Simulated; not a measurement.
Single-point calculation of TiNCl (part 2 of 2)

TiNCl (Pmmn, 6 atoms in the cell); DFT, HSE06, plane waves, PAW, no spin polarisation; cutoff 420 eV, 4×4×2 k-mesh, fixed occupations. The structure derives from an entry of the Crystallography Open Database. The geometry comes from this level: r2scan-rvv10 (a point of a series of strains). It belongs to a series of runs on one base structure; here: hydrostatic strain +3.0%.

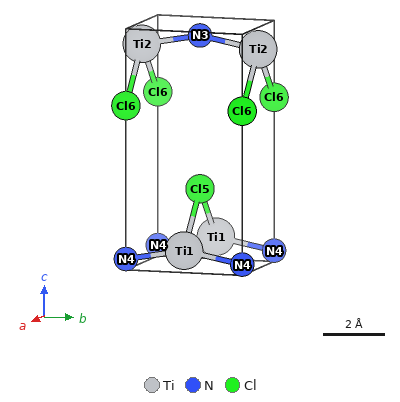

Fig. 1: The input geometry (ball-and-stick view of the cell of the calculation, seen slightly off an axis; atoms are numbered from 1 in the order of the input). An atom can appear more than once, as a periodic image.

**Output, continued**
```
--- Per-component energies (eV) ---
  E_band       = -655.635560
  E_kinetic    = 1123.456202
  E_local      = -5360.455417  (includes V_loc(G=0)·N_el)
  E_nonlocal   = 148.270759
  E_hartree    = 2263.418754
  E_xc         = -427.499026
  E_vxc        = -513.173217  (∫ρ·V_xc dr)
  E_exx        = -136.338574  (= α·E_x^exact, valence–valence)
  E_paw        = -3628.613569  (= ΣΔE_a)
  E_vpaw       = -307.895103  (= ΣTr[D̂ρ^β])
  E_aug_tail   = 0.000645  (compensation charges beyond the density's cutoff)
  E_ewald      = -1917.550108
  E_core_change = -0.610469  (= ΣΔE_core)
  E_smearing   = -0.000000  (= −TS)
  E_closure    = 0.000002  (closes the sum)
  Σ components = -7935.920801   (vs F -7935.920801, Δ=0.00e0)
--- Forces (eV/Å), atoms counted from 1 ---
  atom   1  Ti     0.00000000    -0.00000000    -0.14702584
  atom   2  Ti    -0.00000000     0.00000000     0.14702584
  atom   3  N     -0.00000000    -0.00000000     0.12284777
  atom   4  N      0.00000000     0.00000000    -0.12284777
  atom   5  Cl     0.00000000    -0.00000000    -0.14414971
  atom   6  Cl    -0.00000000     0.00000000     0.14414971
  max |Σ_I F_I| component: 2.78e-17 eV/Å
--- Stress (GPa, compression-positive) ---
       -8.129424       0.000000       0.000000
        0.000000      -7.667850       0.000000
        0.000000       0.000000      -0.965761
  P = ⅓ Tr σ = -5.5877 GPa (-55.877 kbar)
--- Band table (eV; the first three rows and the last of 18) ---
  k-point 0: bands = ["-57.1193", "-57.0516", "-31.8097", "-31.8023", "-31.6780", "-31.6759", "-31.5491", "-31.5140", "-11.8479", "-11.1618", "-10.6210", "-9.8177", "-0.3929", "0.0742", "0.4079", "0.4918", "1.5461", "2.2514", "2.3031", "2.4394", "2.7535", "3.1334", "3.8254", "4.8590", "6.3565", "7.8022", "8.0297", "8.5100", "8.5258"]
  k-point 1: bands = ["-57.1193", "-57.0516", "-31.8097", "-31.8023", "-31.6780", "-31.6759", "-31.5491", "-31.5140", "-11.7880", "-11.3042", "-10.5296", "-9.8226", "-0.6012", "0.0751", "0.4118", "0.8528", "1.5112", "2.2102", "2.5244", "2.5412", "2.6221", "2.8544", "3.7447", "4.8584", "6.3566", "7.8145", "7.9690", "8.4629", "8.5256"]
  k-point 2: bands = ["-57.1092", "-57.0613", "-31.8487", "-31.8260", "-31.6527", "-31.6290", "-31.5571", "-31.5367", "-11.6048", "-11.1643", "-10.4022", "-9.7126", "-0.7558", "0.1715", "0.2719", "0.4318", "1.2286", "1.9088", "2.0670", "2.1311", "2.8128", "3.0847", "3.2208", "3.3426", "7.3099", "7.7997", "7.9428", "8.2005", "8.5170"]
  k-point 17: bands = ["-57.0750", "-57.0750", "-31.8952", "-31.8952", "-31.7156", "-31.7156", "-31.5504", "-31.5504", "-10.7498", "-10.7498", "-9.6207", "-9.6207", "-1.1338", "-1.1338", "0.4148", "0.4148", "1.2597", "1.2597", "1.4589", "1.4589", "2.6409", "2.6409", "2.6889", "2.6889", "7.7856", "7.7856", "8.2045", "8.2045", "9.1856"]
```

**File bands.tsv**
```
# k_distance	band_0	band_1	band_2	band_3	band_4	band_5	band_6	band_7	band_8	band_9	band_10	band_11	band_12	band_13	band_14	band_15	band_16	band_17	band_18	band_19	band_20	band_21	band_22	band_23	band_24	band_25	band_26	band_27	band_28
# fermi_ev = 4.858978
# lock_threshold_ev = 1e-6
# [0, 0, 0] at k_distance = 0.000000
# [0.5, 0, 0] at k_distance = 0.937773
# [0.5, 0.5, 0] at k_distance = 1.715863
# [0, 0.5, 0] at k_distance = 2.653636
# [0, 0, 0.5] at k_distance = 3.524534
# [0.5, 0, 0.5] at k_distance = 4.462308
# [0.5, 0.5, 0.5] at k_distance = 5.240397
# [0, 0.5, 0.5] at k_distance = 6.178171
# [0, 0, -0.096354] at k_distance = 7.085436
# levels_relative_to = fermi_ev
# free_energy_ev = -7935.920801
# largest_residual_norms_ev = 9.126e-5 9.122e-5 1.890e-4 2.053e-4 3.114e-4 3.083e-4 2.092e-4 2.109e-4 5.574e-4 5.619e-4 6.270e-4 6.344e-4 1.421e-3 1.434e-3 4.107e-3 1.459e-3 8.224e-4 1.292e-3 2.131e-3 2.144e-3 1.058e-3 1.060e-3 1.353e-3 1.357e-3 1.263e-3 1.360e-3 1.740e-3 1.362e-3 2.959e-3
0.000000	-61.978304	-61.910544	-36.668713	-36.661231	-36.536971	-36.534829	-36.408081	-36.373018	-16.706884	-16.020736	-15.479972	-14.676713	-5.251881	-4.784809	-4.451049	-4.367138	-3.312845	-2.607619	-2.555854	-2.419599	-2.105519	-1.725617	-1.033592	0.000000	1.497508	2.943191	3.170724	3.650980	3.666870
0.937773	-61.934525	-61.934525	-36.704587	-36.704587	-36.526603	-36.526603	-36.487024	-36.487024	-15.678164	-15.678164	-15.092072	-15.092072	-4.776875	-4.776875	-4.359115	-4.359115	-3.708418	-3.708418	-2.947791	-2.947791	-1.811024	-1.811024	-1.281115	-1.281115	2.961703	2.961703	3.086094	3.086094	3.731155
1.715863	-61.933970	-61.933970	-36.754143	-36.754143	-36.574558	-36.574558	-36.409410	-36.409410	-15.608721	-15.608721	-14.479641	-14.479641	-6.009480	-6.009480	-4.424103	-4.424103	-3.631245	-3.631245	-3.322500	-3.322500	-2.270346	-2.270346	-2.168815	-2.168815	2.901806	2.901806	3.374942	3.374942	4.370312
2.653636	-61.943979	-61.943979	-36.721461	-36.721461	-36.452375	-36.452375	-36.438852	-36.438852	-16.130043	-16.130043	-14.738075	-14.738075	-5.077214	-5.077214	-4.641719	-4.641719	-4.183483	-4.183483	-2.958663	-2.958663	-2.028099	-2.028099	-1.877557	-1.877557	2.765523	2.765523	3.407386	3.407386	4.412176
3.524534	-61.978304	-61.910551	-36.668725	-36.661228	-36.536973	-36.534831	-36.408080	-36.373016	-16.646988	-16.163171	-15.388574	-14.681623	-5.460227	-4.783857	-4.447158	-4.006201	-3.347786	-2.648780	-2.334576	-2.317732	-2.236847	-2.004617	-1.114284	-0.000605	1.497588	2.955546	3.109991	3.603904	3.666631
4.462308	-61.934532	-61.934532	-36.704604	-36.704604	-36.526604	-36.526604	-36.487010	-36.487010	-15.677960	-15.677960	-15.092361	-15.092361	-4.890144	-4.890144	-4.141353	-4.141353	-3.708608	-3.708608	-3.075902	-3.075902	-1.811058	-1.811058	-1.269798	-1.269798	2.923160	2.923160	3.092747	3.092747	3.725620
5.240397	-61.933972	-61.933972	-36.754138	-36.754138	-36.574559	-36.574559	-36.409407	-36.409407	-15.608736	-15.608736	-14.479715	-14.479715	-5.992816	-5.992816	-4.444195	-4.444195	-3.599280	-3.599280	-3.400040	-3.400040	-2.218034	-2.218034	-2.170080	-2.170080	2.926584	2.926584	3.345506	3.345506	4.326608
6.178171	-61.943982	-61.943982	-36.721467	-36.721467	-36.452370	-36.452370	-36.438845	-36.438845	-16.128697	-16.128697	-14.740748	-14.740748	-4.930954	-4.930954	-4.581062	-4.581062	-4.184255	-4.184255	-3.566685	-3.566685	-1.875262	-1.875262	-1.561713	-1.561713	2.773894	2.773894	3.402258	3.402258	4.315286
7.085436	-61.978302	-61.910539	-36.668711	-36.661226	-36.536970	-36.534827	-36.408080	-36.373018	-16.702301	-16.034042	-15.470461	-14.677111	-5.275820	-4.784703	-4.450717	-4.330442	-3.316047	-2.598666	-2.568912	-2.405748	-2.096955	-1.754903	-1.040205	0.000009	1.497510	2.944355	3.165072	3.646325	3.666856
```

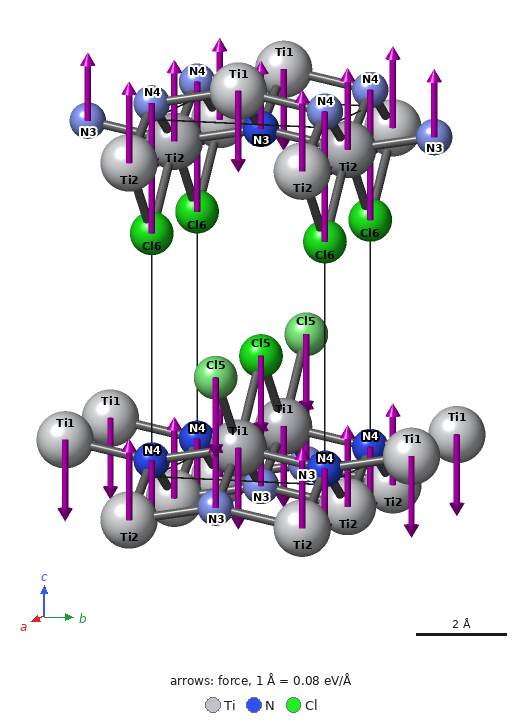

Fig. 2: Forces on the atoms as pink arrows (ball-and-stick view of the cell of the calculation, seen slightly off an axis; neighbours outside the cell are drawn fainter; atoms are numbered from 1 in the order of the input). The largest act on Ti1, Ti2 (0.15 eV/Å); Cl5, Cl6 (0.14 eV/Å); N3, N4 (0.12 eV/Å). The geometry is not a stationary point of this energy.

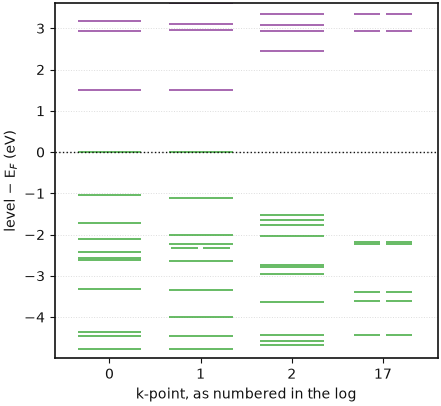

Fig. 3: Kohn–Sham levels near the Fermi level (dotted) at the few k-points that the log prints; levels within 0.02 eV of each other stand side by side. Among these points the highest filled and lowest empty levels are 1.50 eV apart, which is the gap on the mesh.

This output came from the following input.

**Input**
```yaml
crystal:
  lattice:
    - [3.3500561, 0.0, 0.0]
    - [0.0, 4.0375705836, 0.0]
    - [0.0, 0.0, 8.0305881404]
  atoms:
    - { symbol: Ti, position: [0.0, 0.5, 0.0913642934] }
    - { symbol: Ti, position: [0.5, 0.0, 0.9086357066] }
    - { symbol: "N", position: [0.5, 0.5, 0.9549687084] }
    - { symbol: "N", position: [0.0, 0.0, 0.0450312916] }
    - { symbol: Cl, position: [0.5, 0.5, 0.318875444] }
    - { symbol: Cl, position: [0.0, 0.0, 0.681124556] }
kpoints:
  mp_grid: { grid: [4, 4, 2] }
  band_path:
    path:
      - [0.0, 0.0, 0.0]
      - [0.5, 0.0, 0.0]
      - [0.5, 0.5, 0.0]
      - [0.0, 0.5, 0.0]
      - [0.0, 0.0, 0.5]
      - [0.5, 0.0, 0.5]
      - [0.5, 0.5, 0.5]
      - [0.0, 0.5, 0.5]
      - [0.0, 0.0, -0.096354]
    npoints: 1
hamiltonian:
  xc: hse06
scf:
  occupations: { method: fixed }
  n_extra_bands: 5
output:
  forces: true
  stress: true
  eigenvalues: true
```

Command:
```bash
dft run input.yaml --threads 4 --pin off --max-ram 4608MiB --backend cpu --events-out ev --progress --plain --runs-dir out
```

**Key numbers**

| quantity | value |
| --- | --- |
| outcome | converged |
| space group (tolerance 0.01 Å) | Pmmn (59) |
| electrons treated | 48 |
| free energy | −7935.9208 eV |
| Fermi energy | 4.859 eV |
| gap on the k-point mesh | 1.50 eV |
| pressure | −5.59 GPa |
| largest force (length of the vector) | 0.147 eV/Å |
| hardware | 4 threads of Arm Neoverse V1, 24 GiB of memory available, shared host |
| wall time | 64 s (CPU time 3.8 min) |
| peak memory | 1.7 GiB |

**Remarks**

Warnings of the run: the exchange loop's threshold is looser than advised for the stress; the SCF threshold is looser than advised for the printed stress.
